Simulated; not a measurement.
Here is a crystal structure:

```
W Se
1.0
     3.27025    0.00000    0.00000
    -1.63513    2.71884    0.00000
     0.00000    0.00000   16.66122
W Se
1 2
Direct
  0.00000 0.00000 0.50000
  0.33333 0.66667 0.60040
  0.33333 0.66667 0.39960
```

> What crystal do these data define?

The structure is one of WSe₂. The cell holds 3 atoms (1 W, 2 Se), Z = 1. The W atoms are each bonded to six Se in a trigonal prismatic arrangement at 2.47 to 2.51 Å. Se is coordinated by three W in a trigonal pyramidal arrangement at 2.47 to 2.51 Å. Some metal-metal contacts may not be counted. The contacts within bonding distance build WSe2 layers parallel to (001).

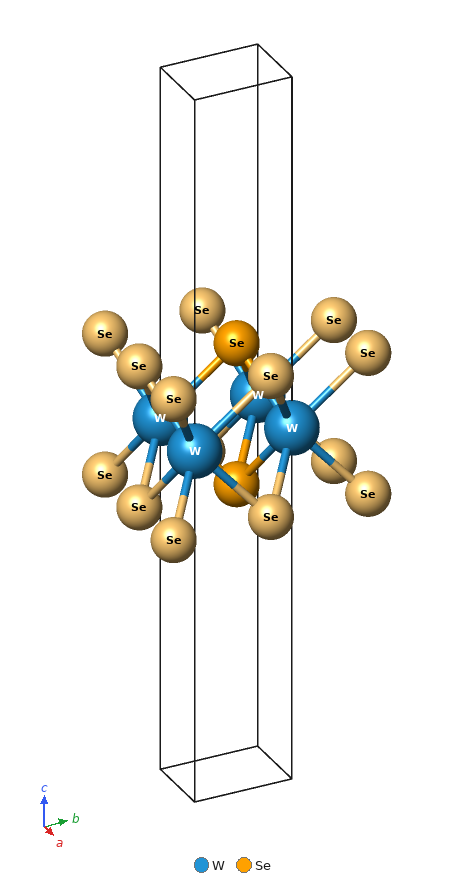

Figure: ball-and-stick view slightly off an axis. One simulation cell is outlined, and atoms on its boundary appear in each equivalent place. The first bonded neighbours in the surrounding cells are also shown, in fainter colours.

Provenance: a structure listed in the Materials Project. The cell was then strained or its atoms displaced on purpose. A calculation with the program used it as input.

Cost: the PBEsol single point behind this (3 atoms in its input) took 44 s on one thread of Intel Xeon at 2.5 GHz (Skylake/Cascade Lake), with a peak memory of 0.57 GiB. The host was shared with other jobs. The program was a development build.
